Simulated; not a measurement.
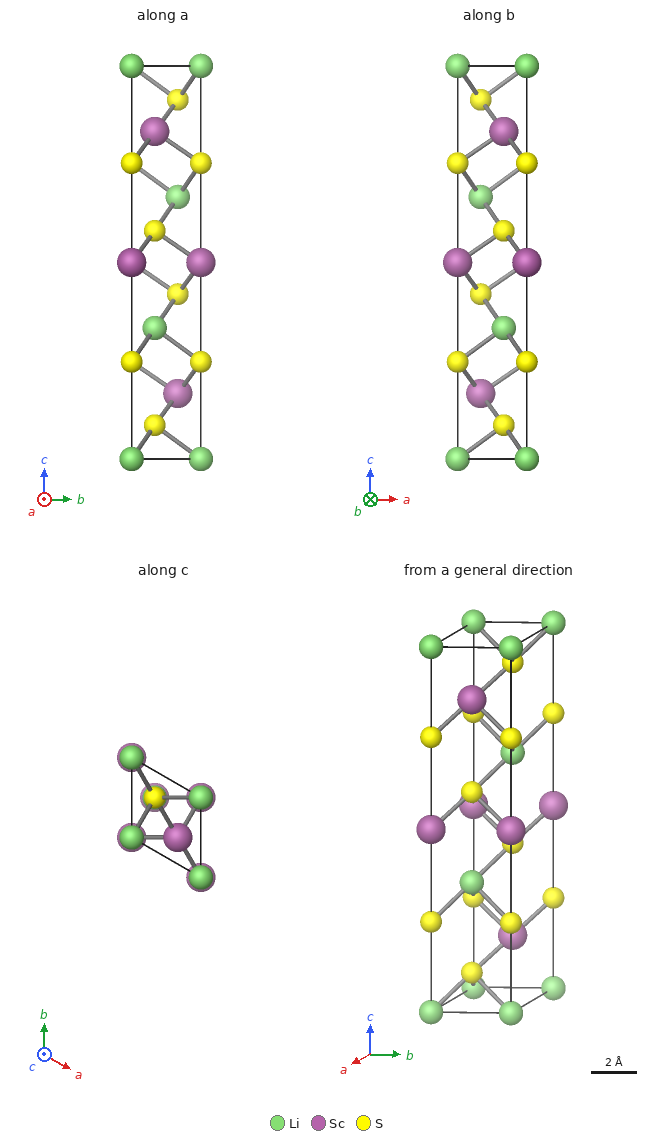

An orthographic ball-and-stick view of the structure, along the a axis, along the b axis, along the c axis and from a general direction. The conventional unit cell is drawn as a box.

**Find the formula by counting the atoms in the cell.**

LiScS2. The cell holds 3 Li, 3 Sc, 6 S, counting shared atoms by their share.

**State the space group and its number.**

R-3m (No. 166), with Li on 3a, Sc on 3b and S on 6c.

**What extended units do the bonds make?**

With all bonds counted the structure is a three-dimensional framework. Leaving out the bonds to Li, what remains is ScS2 layers parallel to (001).

Origin of the cell: a structure listed in the Materials Project. The cell was then strained or its atoms displaced on purpose. The program was used for an electronic-structure calculation on it.

The PBEsol single point behind this (4 atoms in its input) took 15 s of wall time on one thread (processor not recorded). The program was a development build.
